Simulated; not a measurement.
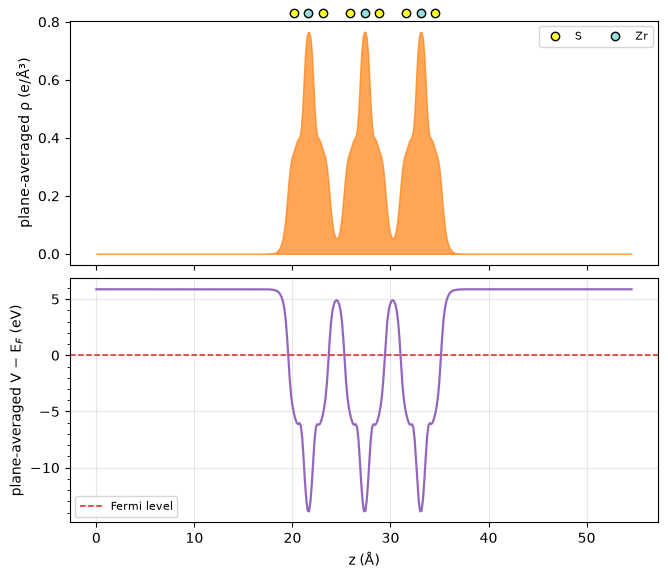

Figure. ZrS2 (slab). Plane average of the electrostatic potential energy of an electron and of the valence electron density across the slab. Circles mark the heights of the atoms.

Method: DFT PBE+D3(BJ), scalar-relativistic, plane waves, PAW.

The density is the valence pseudo-density of a PAW calculation; it isn't the true density close to the nuclei.

Input

```
crystal:
  lattice:
    - [3.6397714034, 0.0, 0.0]
    - [-1.8198857017, 3.1521344993, 0.0]
    - [0.0, 0.0, 54.7226250847]
  atoms:
    - { symbol: S, position: [0.6666666667, 0.3333333333, 0.3685770852] }
    - { symbol: Zr, position: [0.0, 0.0, 0.3953004733] }
    - { symbol: S, position: [0.3333333333, 0.6666666667, 0.4219657226] }
    - { symbol: S, position: [0.6666666667, 0.3333333333, 0.473350971] }
    - { symbol: Zr, position: [0.0, 0.0, 0.5] }
    - { symbol: S, position: [0.3333333333, 0.6666666667, 0.526649029] }
    - { symbol: S, position: [0.6666666667, 0.3333333333, 0.5780342774] }
    - { symbol: Zr, position: [0.0, 0.0, 0.6046995267] }
    - { symbol: S, position: [0.3333333333, 0.6666666667, 0.6314229148] }
  periodic: [true, true, false]
basis:
  ecutwfc: 420
kpoints:
  mp_grid: { grid: [9, 9, 1] }
  band_path:
    path:
      - [0.0, 0.0, 0.0]
      - [0.05, 0.0, 0.0]
      - [0.1, 0.0, 0.0]
      - [0.15, 0.0, 0.0]
      - [0.2, 0.0, 0.0]
      - [0.25, 0.0, 0.0]
      - [0.3, 0.0, 0.0]
      - [0.35, 0.0, 0.0]
      - [0.4, 0.0, 0.0]
      - [0.45, 0.0, 0.0]
      - [0.5, 0.0, 0.0]
      - [0.4833333333, 0.0333333333, 0.0]
      - [0.4666666667, 0.0666666667, 0.0]
      - [0.45, 0.1, 0.0]
      - [0.4333333333, 0.1333333333, 0.0]
      - [0.4166666667, 0.1666666667, 0.0]
      - [0.4, 0.2, 0.0]
      - [0.3833333333, 0.2333333333, 0.0]
      - [0.3666666667, 0.2666666667, 0.0]
      - [0.35, 0.3, 0.0]
      - [0.3333333333, 0.3333333333, 0.0]
      - [0.3, 0.3, 0.0]
      - [0.2666666667, 0.2666666667, 0.0]
      - [0.2333333333, 0.2333333333, 0.0]
      - [0.2, 0.2, 0.0]
      - [0.1666666667, 0.1666666667, 0.0]
      - [0.1333333333, 0.1333333333, 0.0]
      - [0.1, 0.1, 0.0]
      - [0.0666666667, 0.0666666667, 0.0]
      - [0.0333333333, 0.0333333333, 0.0]
      - [0.0, 0.5, 0.0]
    npoints: 1
hamiltonian:
  xc: pbe
  dispersion: d3bj
scf:
  occupations: { method: gaussian, width: 0.02 }
  n_extra_bands: 6
output:
  forces: true
  stress: true
  eigenvalues: true
  write_density: true
  write_potential: true
  elf: true
  volumetric_format: npy
```

Launched as:

```sh
dft run input.yaml --threads 2 --pin off --max-ram 5120MiB --backend cpu --events-out ev --progress --plain --runs-dir out
```

How far above the Fermi level of the calculation is the vacuum level?

5.9 eV. The slab has a gap, so where the Fermi level lies in it, or at its edge, is a convention, and this isn't a work function in the metallic sense.

What are the slab's thickness and the vacuum gap?

The outermost nuclei are 14.4 Å apart, in 9 atomic planes; the rest of the cell's height, 40.3 Å, is vacuum.

Run time: the run behind this (9 atoms in its input) took 26 s (wall time) on 2 threads of Arm Neoverse V1, with a peak memory of 1 GiB. The host was shared, so the time is rough. The program was a development build.
